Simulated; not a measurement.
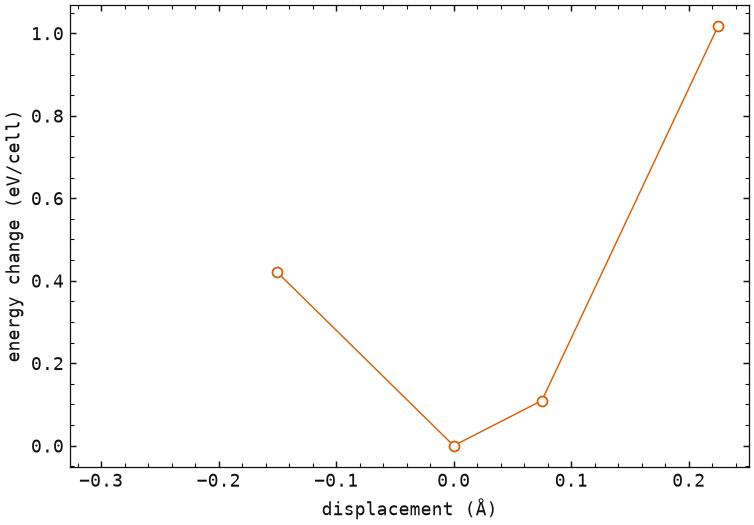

The plot gives the computed energy change against displacement for Nb₂O₅, space group C2 (No. 5).

Structure:
```
CELL_PARAMETERS angstrom
3.04528 -2.57623 0.00384
3.04528 2.57623 0.00384
-2.75228 0.00000 5.06375
ATOMIC_POSITIONS crystal
Nb 0.76965 0.84879 0.70558
Nb 0.15121 0.23035 0.29442
O 0.71828 0.28172 0.50000
O 0.20980 0.63692 0.64700
O 0.11380 0.23781 0.96344
O 0.76219 0.88620 0.03656
O 0.36308 0.79020 0.35300
```

How it was computed, with an electronic-structure code: all atoms of one element of a crystal moved along a line, all else fixed, by plane-wave density functional theory with PAW datasets, free energies less that of the undisturbed cell; scalar-relativistic. Level: r2SCAN, no spin polarisation.

- wave cutoff: 500 eV
- k mesh: 8×8×6
- occupations: Gaussian
- smearing width: 0.05 eV
- k shift: (0, 0, 0) (mesh steps)
- start: relaxed
- moved element: O
- direction: (−0.7287, −0.5262, 0.4384) (Cartesian unit vector)

The point at displacement −0.300 Å is left out of the plot. What does the calculation give there?

```
displacement (Å)  energy change (eV/cell)
          -0.300                     1.72
```

Run times: 5 of the runs behind this (r2SCAN single point; inputs of 7 atoms) took 29 to 87 s of wall time each (median 85 s), on 2 threads of Arm Neoverse V2 or Intel Xeon at 2.5 GHz (Skylake/Cascade Lake). The hosts were shared, and the program was a development build.
